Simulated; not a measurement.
**Si8HO16: molecular dynamics (part 2 of 2)**

Continued. System: Si8HO16 (defect cell, 25 atoms in the cell). Method: DFT PBE-D3(BJ), scalar-relativistic, plane waves, PAW, PAW set soft_1, spin-polarised; cutoff 420 eV, 2×2×2 k-mesh, Fermi–Dirac smearing of 0.05 eV, collinear spins. The structure derives from an entry of the Crystallography Open Database. It belongs to a series of runs on one base structure; here: dynamics from the last frame of the run before.

What the program printed, continued:
```
md step    35: t =    17.50 fs  T =  1429.7 K  F+E_penalty+E_count = -14198.67388396 eV  E_kin = 4.435232 eV  conserved = -14194.23865229 eV  (7 SCF iters, 3 dispersion substeps)
md step    36: t =    18.00 fs  T =  1477.8 K  F+E_penalty+E_count = -14198.82330026 eV  E_kin = 4.584468 eV  conserved = -14194.23883237 eV  (7 SCF iters, 3 dispersion substeps)
md step    37: t =    18.50 fs  T =  1523.9 K  F+E_penalty+E_count = -14198.96642392 eV  E_kin = 4.727450 eV  conserved = -14194.23897385 eV  (7 SCF iters, 3 dispersion substeps)
md step    38: t =    19.00 fs  T =  1567.2 K  F+E_penalty+E_count = -14199.10091205 eV  E_kin = 4.861844 eV  conserved = -14194.23906769 eV  (7 SCF iters, 3 dispersion substeps)
md step    39: t =    19.50 fs  T =  1607.3 K  F+E_penalty+E_count = -14199.22520823 eV  E_kin = 4.986099 eV  conserved = -14194.23910927 eV  (7 SCF iters, 3 dispersion substeps)
md step    40: t =    20.00 fs  T =  1643.8 K  F+E_penalty+E_count = -14199.33860369 eV  E_kin = 5.099503 eV  conserved = -14194.23910045 eV  (7 SCF iters, 3 dispersion substeps)
md step    41: t =    20.50 fs  T =  1676.9 K  F+E_penalty+E_count = -14199.44120213 eV  E_kin = 5.202151 eV  conserved = -14194.23905118 eV  (7 SCF iters, 3 dispersion substeps)
md step    42: t =    21.00 fs  T =  1706.8 K  F+E_penalty+E_count = -14199.53375983 eV  E_kin = 5.294780 eV  conserved = -14194.23897971 eV  (7 SCF iters, 3 dispersion substeps)
md step    43: t =    21.50 fs  T =  1733.7 K  F+E_penalty+E_count = -14199.61739332 eV  E_kin = 5.378483 eV  conserved = -14194.23891068 eV  (7 SCF iters, 3 dispersion substeps)
md step    44: t =    22.00 fs  T =  1758.2 K  F+E_penalty+E_count = -14199.69318671 eV  E_kin = 5.454316 eV  conserved = -14194.23887042 eV  (7 SCF iters, 3 dispersion substeps)
md step    45: t =    22.50 fs  T =  1780.3 K  F+E_penalty+E_count = -14199.76177474 eV  E_kin = 5.522894 eV  conserved = -14194.23888042 eV  (6 SCF iters, 3 dispersion substeps)
md step    46: t =    23.00 fs  T =  1800.0 K  F+E_penalty+E_count = -14199.82299572 eV  E_kin = 5.584042 eV  conserved = -14194.23895327 eV  (6 SCF iters, 3 dispersion substeps)
md step    47: t =    23.50 fs  T =  1816.9 K  F+E_penalty+E_count = -14199.87569322 eV  E_kin = 5.636604 eV  conserved = -14194.23908960 eV  (7 SCF iters, 3 dispersion substeps)
md step    48: t =    24.00 fs  T =  1830.4 K  F+E_penalty+E_count = -14199.91771806 eV  E_kin = 5.678443 eV  conserved = -14194.23927513 eV  (7 SCF iters, 3 dispersion substeps)
md step    49: t =    24.50 fs  T =  1839.5 K  F+E_penalty+E_count = -14199.94614380 eV  E_kin = 5.706660 eV  conserved = -14194.23948352 eV  (7 SCF iters, 3 dispersion substeps)
md step    50: t =    25.00 fs  T =  1843.2 K  F+E_penalty+E_count = -14199.95766706 eV  E_kin = 5.717984 eV  conserved = -14194.23968291 eV  (7 SCF iters, 3 dispersion substeps)
md step    51: t =    25.50 fs  T =  1840.4 K  F+E_penalty+E_count = -14199.94911261 eV  E_kin = 5.709269 eV  conserved = -14194.23984330 eV  (7 SCF iters, 3 dispersion substeps)
md step    52: t =    26.00 fs  T =  1830.3 K  F+E_penalty+E_count = -14199.91792375 eV  E_kin = 5.677982 eV  conserved = -14194.23994190 eV  (7 SCF iters, 3 dispersion substeps)
md step    53: t =    26.50 fs  T =  1812.4 K  F+E_penalty+E_count = -14199.86252792 eV  E_kin = 5.622562 eV  conserved = -14194.23996620 eV  (7 SCF iters, 3 dispersion substeps)
md step    54: t =    27.00 fs
[...]
SCF 281 converged in 7 iterations: F = -14198.987088 eV  dr2 = 9.84e-9
md step   280: t =   140.00 fs  T =  1530.7 K  F+E_penalty+E_count = -14198.98708777 eV  E_kin = 4.748728 eV  conserved = -14194.23836001 eV  (7 SCF iters, 3 dispersion substeps)
```

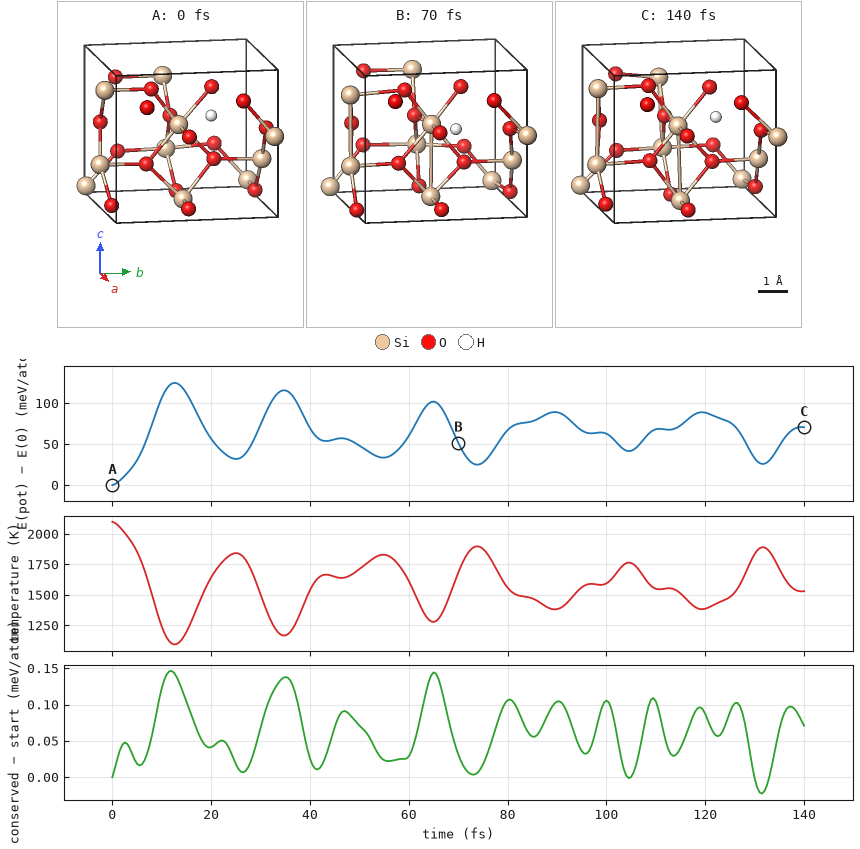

**Figure 1.** Frames of the molecular dynamics (ball-and-stick, simulation cell, seen slightly off an axis) above the curves, on which the letters mark them. The trajectory kept here has 281 frames over 140 fs. The temperature starts at 2100 K, ranges from 1094 to 2100 K and averages 1596 K over the second half. The potential energy ends 70.7 meV/atom above its first value. The conserved quantity stays within 0.17 meV/atom. With the common drift removed, the root-mean-square displacement is 0.17 Å, and H25 has moved furthest (0.52 Å).

```
SCF converged after 7 iterations
Magnetization: 1.0000 μB (65.0000 up, 64.0000 down)
Absolute magnetization: 1.0555 μB (∫|ρ↑−ρ↓|, with the PAW one-centre terms)
Spin contamination: 0.0023 ħ² per cell (⟨S²⟩ above its minimum at these occupations)
Per-site moments (μB) at R_I (Å): [(0.000768780242917593, 0.6558417502494986), (-8.273173225183194e-5, 0.6885791476824842), (-0.0003751767181071263, 0.6714918360487814), (-0.0005695921152826025, 0.6967684055231301), (0.0030535621055129956, 0.6968409134485914), (0.07492111543687191, 0.6743206903522999), (0.00010397050465071329, 0.657117017324078), (6.814140744864895e-5, 0.6501476174891418), (0.04605836799838618, 0.6974586809032034), (-0.00024656738390290697, 0.6501476174891418), (-0.0003738616261677465, 0.6576109119504935), (0.061025869319214755, 0.7460730776940527), (0.004073883651347753, 0.6743206903522999), (-0.00019056803205579374, 0.6659997740468364), (0.005902358398659333, 0.6931893440473316), (0.007057300175361717, 0.6882213943312697), (-0.0005924288220717401, 0.6659997740468364), (0.0019158356164829002, 0.657117017324078), (0.003340609569549641, 0.7034566204512603), (0.00025157315810405247, 0.7064604070910591), (0.00022356330186332524, 0.7034566204512603), (0.0013947971142846565, 0.6558417502494986), (0.12160931106397872, 0.6886719141435002), (0.0033810829655627284, 0.676541375759069), (0.4654382741999592, 0.6886719141435002)]
Free energy (F): -14198.987088 eV
Harris-Foulkes:  -14198.987088 eV  (|F-HF|=2.18e-9)
Internal energy: -14198.987087 eV  (E = F + TS)
E sigma→0 (E₀):  -14198.987087 eV
Entropy (-TS):   -0.000001 eV (-0.000 meV/atom)
Fermi energy:    15.702861 eV
--- Per-component energies (eV) ---
  E_band       = 342.254009
  E_kinetic    = 3206.635058
  E_local      = -4738.668783  (includes V_loc(G=0)·N_el)
  E_nonlocal   = 1012.015225
  E_hartree    = 1752.945289
  E_xc         = -1641.677591
  E_vxc        = -1906.252403  (∫ρ·V_xc dr)
  E_paw        = -6720.359954  (= ΣΔE_a)
  E_vpaw       = -737.378118  (= ΣTr[D̂ρ^β])
  E_aug_tail   = 0.012223  (compensation charges beyond the density's cutoff)
  E_ewald      = -7063.706263
  E_disp       = -6.182291  (pairwise vdW)
  E_smearing   = -0.000001  (= −TS)
  E_closure    = -0.000000  (closes the sum)
  Σ components = -14198.987088   (vs F -14198.987088, Δ=0.00e0)
--- Forces (eV/Å), atoms counted from 1 ---
  atom   1  Si    -3.27054089    -0.27567838     5.78743662
  atom   2  Si    -1.05611494    -2.40297341    -2.93467109
  atom   3  O      1.02379782     0.78785832     2.40080467
  atom   4  O     -0.93126361     2.82080041     0.91416639
  atom   5  O      1.49219500     0.41707649     1.29803897
  atom   6  O     -1.50956616     1.23403958    -0.58671442
  atom   7  Si     2.33815645     0.56458919     1.05395408
  atom   8  Si     2.07219759    -5.48122399     5.43390897
  atom   9  O      1.93913146    -0.58162785    -1.00399041
  atom  10  O     -3.74893704     5.41500881    -0.33638524
  atom  11  O      2.84827686     2.34070772    -1.76192684
  atom  12  O      1.05360756    -2.87833070     2.06526144
  atom  13  Si     0.93625051    -0.39062877    -2.49968613
  atom  14  Si     0.37214122    -2.87671363     3.78574598
  atom  15  O     -1.58047869    -0.88764557    -1.90350951
  atom  16  O     -1.93970484     1.51698594     0.79349317
  atom  17  O      1.06260162     2.13913103    -3.74552334
  atom  18  O     -2.55899351     0.75783944    -3.49514664
  atom  19  Si    -2.32337773     0.17567488     0.58003613
  atom  20  Si     0.70288661    -0.69779779    -2.26830949
  atom  21  O      2.73417512    -1.21487554     1.86613288
  atom  22  O      2.77236728    -2.63894108    -2.90068118
  atom  23  O     -0.55699332     0.48992076     0.98490107
  atom  24  O     -0.50649455     1.63397630    -4.06285262
  atom  25  H     -1.36534437     0.03294635     0.53557766
  max |Σ_I F_I| component: 1.19e-4 eV/Å
--- MD trajectory: 280 steps, t = 0.0 → 140.0 fs ---
  final state: T = 1530.7 K   F+E_penalty+E_count = -14198.98708777 eV   E_kin = 4.748728 eV
  conserved energy: peak-to-peak 4.227e-3 eV (1.691e-4 eV/atom) over 140.0 fs
```

Trajectory as extended XYZ (Å, eV, eV/Å), 4 of the 281 frames kept, from step=0 to step=280:
```
25
Lattice="-4.1180 -4.1180 0.0000 4.1180 -4.1180 0.0000 0.0000 0.0000 5.2980" Properties=species:S:1:pos:R:3:forces:R:3 step=0 time_fs=0.0 energy=-14200.75483 temperature=2100.0
Si   -0.0044   -4.1968    0.2201   -1.0509   0.3505   2.7478
Si    2.0355   -2.0944    1.4846   -1.9545  -0.3400  -0.3627
O     1.2599   -3.0540    0.1902    0.4043   2.5877  -0.1715
O     0.7135   -0.9303    1.4725    0.0105   1.0476   1.5010
O    -1.3573   -5.3425    0.2024   -0.7624  -1.6962   0.8378
O     3.2028   -3.3702    1.6179    1.4040   0.2304  -2.2938
Si   -0.2096   -4.1505    2.9190    3.0482   0.2746  -1.9413
Si    1.9539   -2.0152    4.1128    0.8688  -1.4114   2.2033
O     1.1710   -2.8534    2.8917   -2.1143   1.4559  -0.7662
O     0.7604   -0.8047    4.1201   -0.8512   0.6763   1.6698
O    -1.3537   -5.3761    2.7877   -0.4585  -0.0013   0.2685
O     3.3116   -3.1924    4.2083    0.6204  -1.4587   0.8590
Si   -0.0804   -0.1204    0.2627   -0.0137   1.7119  -1.5263
Si   -2.1084   -2.0833    1.5612    0.4023   1.2534   1.0857
O    -2.7610   -3.0122    0.2969   -3.9723  -0.2202  -0.2559
O     0.7277   -5.0146    1.6375   -1.3011   1.1333  -1.8185
O    -1.3331   -1.2711    0.2228   -0.4581   0.0345  -1.1361
O    -0.8701   -3.2134    1.5090    2.9544  -4.3071   0.9211
Si   -0.0460    0.1149    2.8970   -1.3430  -3.1171   0.2479
Si   -2.1020   -2.2769    4.2569    0.1182   4.3544  -1.4592
O    -2.9450   -2.8293    2.8852   -0.4154  -2.0426  -0.2935
O     0.5943   -5.0152    4.2505    2.4406  -1.8497  -1.6874
O    -1.2029   -1.4789    2.8889    0.3216   1.1007   1.6392
O    -0.9724   -3.4968    4.2545    0.8307   1.6616  -0.8566
H     1.8896   -4.1275    2.9060    1.2713  -1.4282   0.5881
25
Lattice="-4.1180 -4.1180 0.0000 4.1180 -4.1180 0.0000 0.0000 0.0000 5.2980" Properties=species:S:1:pos:R:3:forces:R:3 step=93 time_fs=46.5 energy=-14199.32296 temperature=1639.2
Si    0.0028   -4.1869    0.1862   -2.3853  -1.3297   0.8943
Si    1.7800   -2.0950    1.5536    4.3774   0.8104  -0.4044
O     1.0379   -2.8432    0.2426    0.8622   0.1215  -1.1667
O     0.6812   -0.8188    1.4664    0.5201   1.6652   2.7553
O    -1.3978   -5.3845    0.2980   -0.4028  -1.5507  -2.7935
O     3.1815   -3.1922    1.6375    1.2338  -2.5337  -1.6581
Si    0.0332   -4.3527    2.8506   -2.6239   0.8707   0.8149
Si    1.8434   -2.0907    4.1587    2.5507   1.1529   2.7182
O     0.9823   -2.8387    2.8767   -0.7759   2.1892  -0.1834
O     0.6608   -0.7829    4.1246    2.1330  -1.5116   1.2949
O    -1.3716   -5.4297    2.9503    0.0307   0.0221  -0.3146
O     3.2111   -3.4021    4.2198   -1.3217   1.8698   0.4531
Si    0.0512    0.1023    0.2074   -4.5246  -1.6356  -0.4441
Si   -1.9282   -2.2180    1.5140   -1.5838   0.5514   1.1660
O    -2.9860   -2.8056    0.2304    2.2483   0.7048   0.9082
O     0.8183   -4.9155    1.5363    1.9603  -2.6557  -1.1664
O    -1.1245   -1.2777    0.2821   -3.1416  -2.3168  -0.4179
O    -0.8690   -3.6262    1.5239   -2.3138   4.2237   1.0232
Si   -0.0627    0.0217    2.8421   -2.1573   0.7063   0.1676
Si   -2.0254   -2.1722    4.2483   -1.5248   2.5779  -1.1428
O    -2.9935   -2.8741    2.9562    0.0964  -0.4590  -1.9234
O     0.9485   -4.8882    4.2627   -2.7849  -0.5056  -0.3083
O    -1.3195   -1.5422    2.8654    3.5691   3.1908  -0.3963
O    -0.9640   -3.3412    4.2241    4.1791  -4.9148   0.7574
H     1.9053   -4.0557    3.0389    1.7796  -1.2435  -0.6331
25
Lattice="-4.1180 -4.1180 0.0000 4.1180 -4.1180 0.0000 0.0000 0.0000 5.2980" Properties=species:S:1:pos:R:3:forces:R:3 step=187 time_fs=93.5 energy=-14198.89875 temperature=1502.2
Si   -0.1580   -4.1359    0.1596    0.9104  -0.4027   3.3035
Si    1.9887   -1.9975    1.6031    3.2858  -3.3476  -0.7988
O     1.1909   -2.8291    0.2338   -1.2496  -1.9109   0.4780
O     0.9713   -0.7407    1.4885   -1.8847  -0.8491   1.7317
O    -1.2454   -5.6203    0.2398    1.4321   3.2009  -0.3102
O     3.2647   -3.4733    1.6480   -1.6369   0.9538  -2.3089
Si    0.0538   -4.0132    2.8748   -3.0582  -3.7443  -0.7738
Si    1.9786   -2.0602    4.1871    2.9663  -1.6618   2.5669
O     1.0371   -2.7353    2.9662    1.8683   2.9888  -1.8044
O     0.9214   -0.7783    4.1851   -1.7317  -0.2488   0.8644
O    -1.1094   -5.5069    3.0049   -2.7354   0.4750  -2.2196
O     3.3289   -3.4878    4.1534   -2.5877   0.1083   1.7390
Si    0.0064   -0.1792    0.2867   -3.4366   2.1741  -3.1480
Si   -2.3451   -2.0871    1.3926    2.0075  -1.8783   6.2221
O    -3.0909   -2.9098    0.1732    1.5952   0.9075  -0.2625
O     0.6476   -5.0052    1.5138    0.2274   0.6335  -0.4710
O    -1.3790   -1.3029    0.3705    1.5307   0.6636  -3.5202
O    -0.8298   -3.4080    1.5532   -1.7677   0.5653  -0.7440
Si   -0.0460   -0.1050    2.8539   -0.5085  -0.3608   1.9781
Si   -2.2165   -2.1014    4.1939    0.3702  -0.4102  -2.2142
O    -2.9563   -3.0410    2.7863    1.7326   3.4377   1.0728
O     0.7134   -4.9670    4.2464   -0.0001   1.1020   0.0045
O    -1.2741   -1.5091    2.8435    0.1468   1.8371   0.0840
O    -0.9250   -3.1828    4.3180    1.4729  -3.6612  -1.2317
H     1.7395   -4.2628    2.8583    1.0509  -0.5720  -0.2375
25
Lattice="-4.1180 -4.1180 0.0000 4.1180 -4.1180 0.0000 0.0000 0.0000 5.2980" Properties=species:S:1:pos:R:3:forces:R:3 step=280 time_fs=140.0 energy=-14198.98709 temperature=1530.7
Si    0.0834   -4.1304    0.1377   -3.2705  -0.2757   5.7874
Si    2.0111   -2.0698    1.5144   -1.0561  -2.4030  -2.9347
O     1.2109   -2.9589    0.0585    1.0238   0.7879   2.4008
O     0.7157   -0.9860    1.5002   -0.9313   2.8208   0.9142
O    -1.3899   -5.4474    0.1759    1.4922   0.4171   1.2980
O     3.3319   -3.3389    1.5381   -1.5096   1.2340  -0.5867
Si   -0.1839   -4.2104    2.8744    2.3382   0.5646   1.0540
Si    1.8975   -1.9878    4.0583    2.0722  -5.4812   5.4339
O     0.9982   -2.8377    2.9060    1.9391  -0.5816  -1.0040
O     0.7486   -0.9256    4.2475   -3.7489   5.4150  -0.3364
O    -1.4327   -5.4372    2.8442    2.8483   2.3407  -1.7619
O     3.3264   -3.1958    4.1455    1.0536  -2.8783   2.0653
Si   -0.0978    0.0051    0.2734    0.9363  -0.3906  -2.4997
Si   -2.1048   -2.0367    1.5567    0.3721  -2.8767   3.7857
O    -2.8642   -2.9284    0.3516   -1.5805  -0.8876  -1.9035
O     0.8364   -4.9726    1.5171   -1.9397   1.5170   0.7935
O    -1.2840   -1.3539    0.3456    1.0626   2.1391  -3.7455
O    -0.7772   -3.4068    1.6335   -2.5590   0.7578  -3.4951
Si    0.0472   -0.0610    2.8802   -2.3234   0.1757   0.5800
Si   -2.1568   -2.1277    4.3111    0.7029  -0.6978  -2.2683
O    -3.0696   -2.8000    2.8155    2.7342  -1.2149   1.8661
O     0.6495   -4.9919    4.2252    2.7724  -2.6389  -2.9007
O    -1.1853   -1.5368    2.9488   -0.5570   0.4899   0.9849
O    -1.0019   -3.4977    4.3812   -0.5065   1.6340  -4.0629
H     2.4025   -4.0818    2.7711   -1.3653   0.0329   0.5356
```

Summary:

```tsv
quantity	value
outcome	finished
mean temperature over the second half	1596 K
trajectory	280 steps, 140 fs
ensemble	nve
temperature in the input	2100.0 K
time step	0.5 fs
electrons treated	129
potential energy (free energy of the electrons) (last step)	−14198.9871 eV
Fermi energy (last step)	15.703 eV
net moment of the cell (last step)	1.00 μB
integrated absolute moment (last step)	1.06 μB
largest force (length of the vector) (last step)	7.992 eV/Å
hardware	2 threads of Arm Neoverse V2, 24 GiB of memory available, shared host
wall time	30 min (CPU time 59 min)
peak memory	0.6 GiB
```

Notes:

The k-point mesh may be coarse for a cell of this size, so the results may not be converged. So short a trajectory is not equilibrated.
